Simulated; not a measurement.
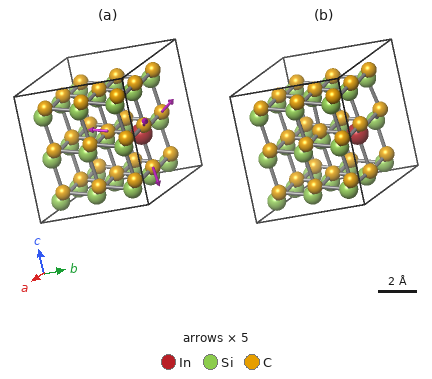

The structure of a defect cell of composition InSi26C27 before (left) and after (right) a relaxation, at one scale. The purple arrows give the displacements, magnified 5 times.

A ball-and-stick model of the cell of the calculation (origin shifted), seen slightly off an axis.

Level of theory: DFT, PBE, plane-wave PAW, default files, scalar-relativistic. (plane-wave cutoff 420 eV; k-point mesh 3 × 3 × 3; occupations fermi dirac; smearing width 0.01 eV; collinear spin; atoms relaxed in a fixed cell; force threshold 0.03 eV/Å; at most 40 steps)

**Describe what moved and what it gained.**

Over 3 geometry steps the energy falls by 2.891 eV per cell of the calculation. The largest force component goes from 4.2 to 0.011 eV/Å. The largest moves, 0.23 Å, are those of C atoms. By element the largest moves are C 0.23 Å, Si 0.02 Å. In stays in place. The lattice vectors keep their values. Near-neighbour distances that change, for instance: C–In 1.887 → 2.112 Å, C–Si 1.887 → 1.839 Å, C–Si 1.887 → 1.866 Å. Among the angles between lasting bonds that change: C–Si–C 109.5° → 103.0°, In–C–Si 109.5° → 103.4°, Si–C–Si 109.5° → 114.8°.

Time and hardware: the run behind this (54 atoms in its input) took 6.6 min of wall time on one thread of Arm Neoverse V2. The command was `dft run input.yaml --threads 1 --pin off --max-ram 3072MiB --backend cpu --events-out ev --progress --plain --runs-dir out`. The host was shared, so the time is rough. The program was a development build.
